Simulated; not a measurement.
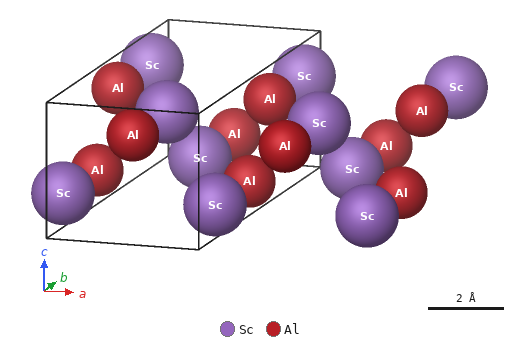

The starting point is a symmetric starting cell of ScAl. A spheres-only model of the conventional cell (2 times the calculation's cell), repeated 2 × 1 × 1 with one cell outlined, seen slightly off an axis. Lengths and directions refer to the drawn axes.

Computed with an electronic-structure code, DFT PBEsol, scalar-relativistic, plane waves, PAW. Settings: plane-wave cutoff 420 eV; k-point mesh 10 × 10 × 12; occupations gaussian; smearing width 0.1 eV; no spin polarisation.

Change: The cell is strained by −2.4 % along c, −3.7 % along b, −4.1 % along a (volume −9.8 %) and atoms are displaced by up to 0.07 Å (root mean square over those that move 0.06 Å) relative to the cell. No relaxation follows. The starting cell wasn't computed here and needn't be at equilibrium, so pressure and forces aren't due to the change alone.

**What is the effect?**

The pressure is 7.1 GPa (not all of it need come from the change, since the unchanged cell can be under pressure at this level too). The principal stresses (compression positive) are 9.0 GPa along b, 8.5 GPa along c, 3.7 GPa along a. The largest forces, 1 eV/Å, act on 2 Al atoms of the calculation's cell. The forces mostly point back along the displacements (cosine −0.83). Near-neighbour distances before and after: Al–Al 2.589 → 2.423 Å, Al–Sc 3.164 → 3.026 Å, Al–Sc 2.942 → 2.854 Å, Al–Sc 2.919 → 2.844 Å. The space group stays Cmcm (No. 63).

The changed structure in the same view:

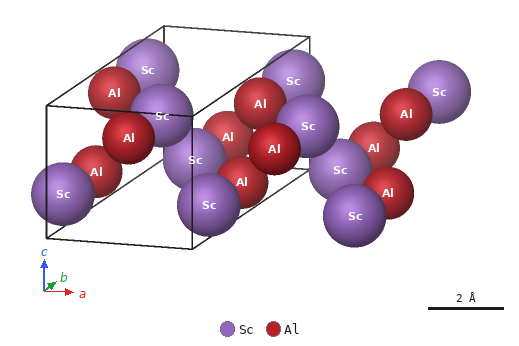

Timing: the PBEsol single point behind this (4 atoms in its input) took 32 s of wall time on one thread (processor not recorded). Command: `dft run input.yaml --threads 1 --pin off --max-ram 1331MiB --backend cpu --events-out ev --progress --plain --runs-dir out`. The program was a development build.
